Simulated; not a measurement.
This input was run:

```
crystal:
  lattice:
    - [5.0486014147, 0.0, 0.0]
    - [-2.5243007074, 4.3722170787, 0.0]
    - [0.0, 0.0, 3.031447367]
  atoms:
    - { symbol: Gd, position: [0.0, 0.0, 0.0], spin: 7.77 }
    - { symbol: Co, position: [0.5, 0.0, 0.5], spin: -0.09 }
    - { symbol: Co, position: [0.5, 0.5, 0.5], spin: -0.09 }
    - { symbol: Co, position: [0.0, 0.5, 0.5], spin: -0.09 }
    - { symbol: B, position: [0.3333333333, 0.6666666667, 0.0] }
    - { symbol: B, position: [0.6666666667, 0.3333333333, 0.0] }
basis:
  ecutwfc: 420
  ecutrho_ratio: 4
kpoints:
  mp_grid: { grid: [4, 4, 6] }
hamiltonian:
  xc: hse06
  dispersion: d3bj
scf:
  occupations: { method: gaussian, width: 0.05 }
  n_extra_bands: 21
output:
  forces: true
  stress: true
  eigenvalues: true
  populations: true
  hubbard: { sites: [{ species: Gd, l: f }] }
  dos: { projected: true, de: 0.02 }
magnetization:
  spin_polarized: true
checkpoint:
  read: start.run
  write: ck
  compress: false
  write_wavefunctions: false
  write_every: 100000
```

Run as:
```bash
dft run input.yaml --threads 8 --pin off --max-ram 12288MiB --backend cpu --events-out ev --progress --plain --runs-dir out
```

Predict the main features of the density of states.

It is a metal. The density of states at the Fermi level is about 0.97 per eV and cell (mean within 0.25 eV), or 0.16 per atom. By projected weight, the states within 0.3 eV of the Fermi level are Co (50 %), B (30 %) and Gd (20 %). At the Fermi level spin up gives about 0.34 and spin down about 0.63 states per eV, a polarisation (up − down)/(up + down) of about −0.3. The two spin channels differ: the cell has a net moment of 6.1 μB, with spin up in the majority.

The cell is at −13 GPa in this functional. Spin-orbit coupling is left out, which matters for Gd.

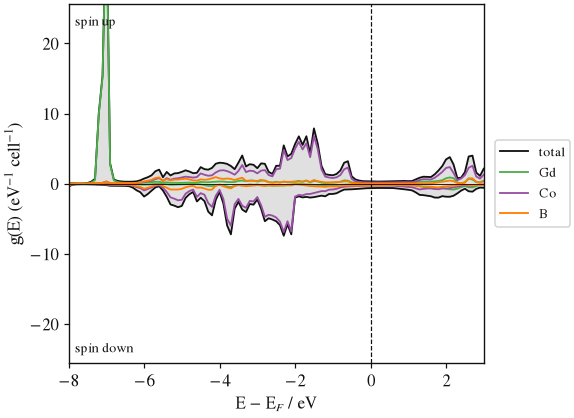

Density of states. Energies are counted from the Fermi level. The partial curves are projected on Löwdin-orthogonalised atomic shells. Spin-down states are drawn negative.

Time and hardware: the calculation behind this (6 atoms in its input) took 53 s (wall time) on 8 threads of Arm Neoverse V1, with a peak memory of 2.1 GiB. The host was shared, so the time is rough. The program was a development build.
